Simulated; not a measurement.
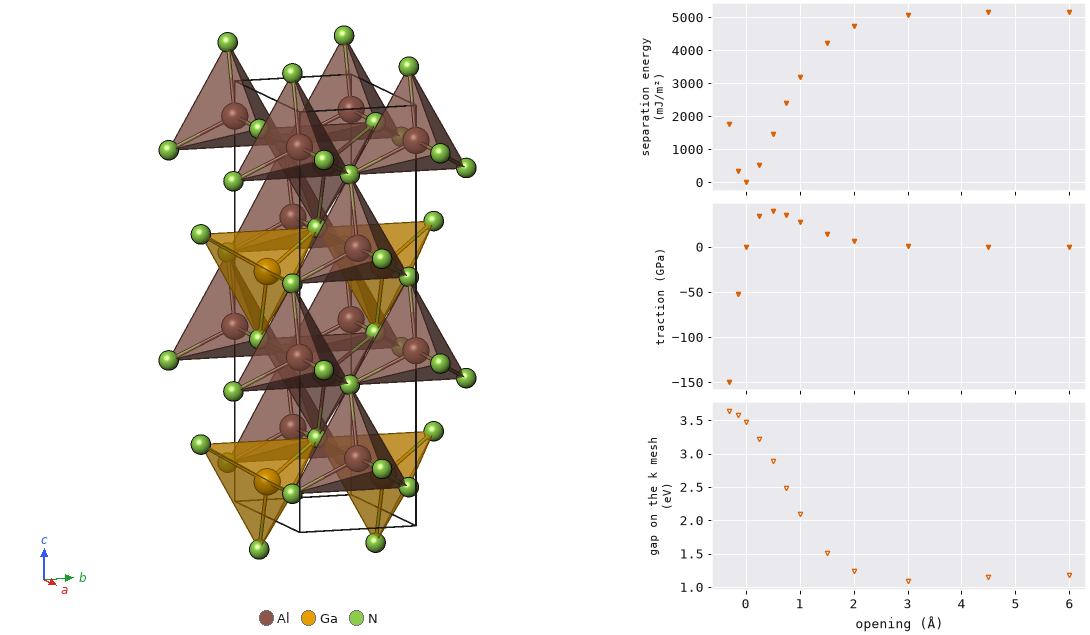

The plot gives the computed separation energy, traction and gap on the k mesh against opening for Al₃GaN₄, space group Pm (No. 6). The cell is drawn beside the plot.

The given structure:
```xyz
16
Lattice="-5.0434 0.0000 -0.0001 0.0000 -3.1301 0.0000 -0.0065 0.0000 10.8360" Properties=species:S:1:pos:R:3 pbc="T T T"
Al   -2.5259   -1.5650    9.0395
Al   -2.5227   -1.5650    3.6215
Al   -5.0399   -1.5650    1.8198
Al   -5.0431   -1.5650    7.2378
Al   -5.0439   -3.1301    9.9299
Al   -5.0406   -3.1301    4.5119
Ga   -2.5252   -3.1301    0.9064
Ga   -2.5284   -3.1301    6.3244
N    -4.4833   -3.1301    0.9070
N    -4.4865   -3.1301    6.3250
N    -4.4312   -1.5650    9.0385
N    -4.4280   -1.5650    3.6205
N    -1.8918   -1.5650    1.8491
N    -1.8950   -1.5650    7.2671
N    -1.9063   -3.1301    9.9008
N    -1.9031   -3.1301    4.4828
```

How it was computed, with an electronic-structure code: rigid opening of a crystal across a plane by lengthening cell vector c along the normal, one cut a cell, unrelaxed, by plane-wave density functional theory with PAW datasets, free energies less that of the undisturbed cell; scalar-relativistic. Level: PBEsol, no spin polarisation.

- wave cutoff: 420 eV
- k mesh: 5×7×2
- occupations: Gaussian
- smearing width: 0.05 eV
- k shift: (0, 0, 0) (mesh steps)
- start: relaxed
- height of the cut: 0 (fraction of cell vector c)

### What work of separation does the curve reach?

The energy levels off at about 5180 mJ/m², the work of separating the two rigid halves, or 2590 mJ/m² for each new face on average.

### Is the starting structure at a minimum along this coordinate?

Yes: the energy rises on both sides of the starting structure, which is therefore a minimum along this path.

Caveats: odd k mesh can miss points on the zone edge.

The computed values:

| opening (Å) | separation energy (mJ/m²) | traction (GPa) | gap on the k mesh (eV) |
| --- | --- | --- | --- |
| −0.30 | 1781.4 | −150 | 3.643 |
| −0.15 | 346.1 | −52 | 3.586 |
| 0.00 | 0.0 | 0 | 3.478 |
| 0.25 | 519.4 | 34 | 3.214 |
| 0.50 | 1473.3 | 40 | 2.883 |
| 0.75 | 2414.3 | 35 | 2.489 |
| 1.00 | 3196.5 | 28 | 2.091 |
| 1.50 | 4228.4 | 15 | 1.509 |
| 2.00 | 4741.3 | 7 | 1.236 |
| 3.00 | 5084.9 | 1 | 1.084 |
| 4.50 | 5166.1 | 0 | 1.144 |
| 6.00 | 5176.2 | 0 | 1.187 |

Timing: 12 of the runs behind this (PBEsol single point; inputs of 16 atoms) took 5.3 to 9.7 s of wall time each (median 7.5 s), on 2 threads of Intel Xeon 6975P-C (Granite Rapids). Launch command: `dft run input.yaml --threads 2 --pin off --max-ram 5120MiB --backend cpu --events-out ev --progress --plain --runs-dir out`. The hosts were shared, so the times are rough. The program was a development build.
